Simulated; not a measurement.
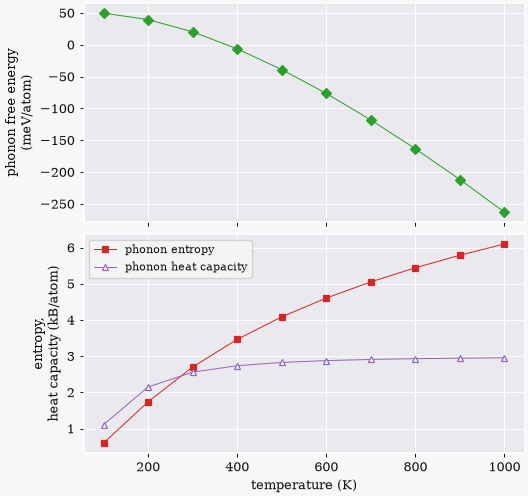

How it was computed, with an electronic-structure code: plane-wave density functional theory, PAW datasets, Gaussian smearing 0.15 eV: harmonic lattice thermodynamics at fixed volume from displacements in the supercell given; kB is Boltzmann's constant. Level: PBEsol, collinear spin. The state reached is ferromagnetic.

```csv
setting,value
PAW set,soft_2
wave cutoff,420 eV
k mesh of unit cell,10×10×10
supercell,"(2, 2, 2)"
```

Cell as given: a = 3.891 Å, b = 3.891 Å, c = 3.891 Å, α = 90.00°, β = 90.00°, γ = 90.00°; 5 atoms.

**Figure.** Phonon free energy, phonon entropy and phonon heat capacity against temperature for BaFeO₃, space group Pm-3m (No. 221).

The phonon free energy falls from 50 meV/atom at temperature 100 K to −263 meV/atom at 1000 K. The phonon entropy rises from 0.600 kB/atom at temperature 100 K to 6.098 kB/atom at 1000 K. The phonon heat capacity rises from 1.109 kB/atom at temperature 100 K to 2.955 kB/atom at 1000 K. The zero point phonon energy is 51.3 meV/atom.

Keep in mind: a metal or a gap under 0.1 eV, low and unstable modes depend on mesh and smearing.

Cost: the PBEsol phonon run behind this took 22 min of wall time on 4 threads of Arm Neoverse V1, with a peak memory of 5.9 GiB. Command: `dft run input.yaml --threads 4 --pin off --max-ram 7168MiB --backend cpu --events-out ev --progress --plain --runs-dir out`. The host was shared, so the time is rough. The program was a development build.
